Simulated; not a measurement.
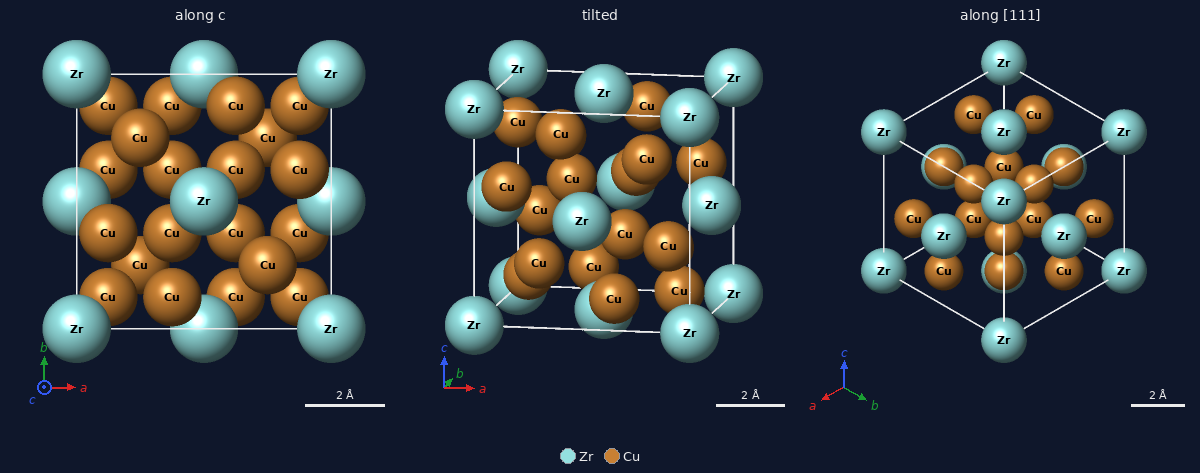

Crystal structure, spheres-only style, seen along the c axis, slightly off an axis and along [111]. Atoms at the boundary of the conventional unit cell (the box) are drawn once for each face, edge or corner they touch.

Find the formula by counting the atoms in the cell.

ZrCu$_{5}$. The cell holds 4 Zr, 20 Cu, counting shared atoms by their share.

To which lattice type does it belong?

Face-centred cubic.

The model was built from a structure based on an entry of the Crystallography Open Database. The cell was then strained or its atoms displaced on purpose. The atoms were relaxed in a fixed cell with DFT PBEsol, scalar-relativistic, plane waves, PAW.

At this level of theory the run's own cell isn't at rest (compressed, at 28 GPa), so its distances can differ from those at equilibrium, the more so the softer the solid.

Run time: the PBEsol relaxation behind this (6 atoms in its input) took 14 s (wall time) on one thread of AMD EPYC 9R45 (Zen 5), with a peak memory of 0.48 GiB. The host was shared with other jobs. The program was a development build.
